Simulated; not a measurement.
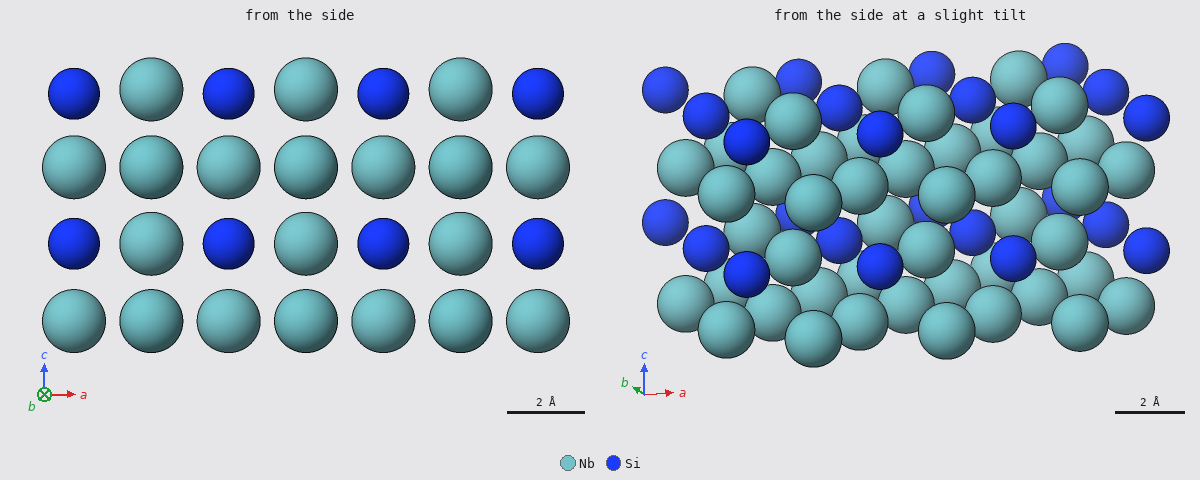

A spheres-only picture of a periodic slab, seen from the side and from the side at a slight tilt. The surface normal points up in side views; the vacuum is left out. 3×2 cells are drawn in the plane, with atoms at the edges repeated.

The cell holds 6 Nb, 2 Si. The slab was cut from bulk Nb3Si (Pm-3m).

With which atoms do the two faces end?

Answer. The top face ends in Nb and Si, the bottom face in Nb. The faces differ, so the slab can carry a dipole.

What height do the atoms span?

Answer. About 6 Å from the lowest to the highest atom.

What is the stacking of atomic planes, top to bottom?

Answer. Four planes: NbSi / Nb / NbSi / Nb.

What is the orientation of the surface?

Answer. (1 0 0).

Computed with an electronic-structure code, DFT PBE, scalar-relativistic, plane waves, PAW. Settings: a 420 eV plane-wave basis, k-grid 7×7×1, Gaussian smearing of 0.1 eV, no spin polarisation.

State the work functions.

Answer. 4.15 eV at the top and 4.72 eV at the bottom.

Origin of the cell: a structure based on an entry of the Crystallography Open Database, from which, or from its relaxed cell, a slab was cut. The atoms were relaxed in a fixed cell with DFT PBE, scalar-relativistic, plane waves, PAW, but for four held in place.

Some atoms or directions were held in place while the rest relaxed, and force components of up to 0.8 eV/Å remain.

Time and hardware: a run of the PBE relaxation behind this (8 atoms in its input) took 63 s (wall time) on one thread of Intel Xeon Platinum 8375C (Ice Lake), with a peak memory of 0.63 GiB. The command was `dft run input.yaml --threads 1 --pin off --max-ram 3072MiB --backend cpu --events-out ev --progress --plain --runs-dir out`. The host was shared, and the program was a development build.
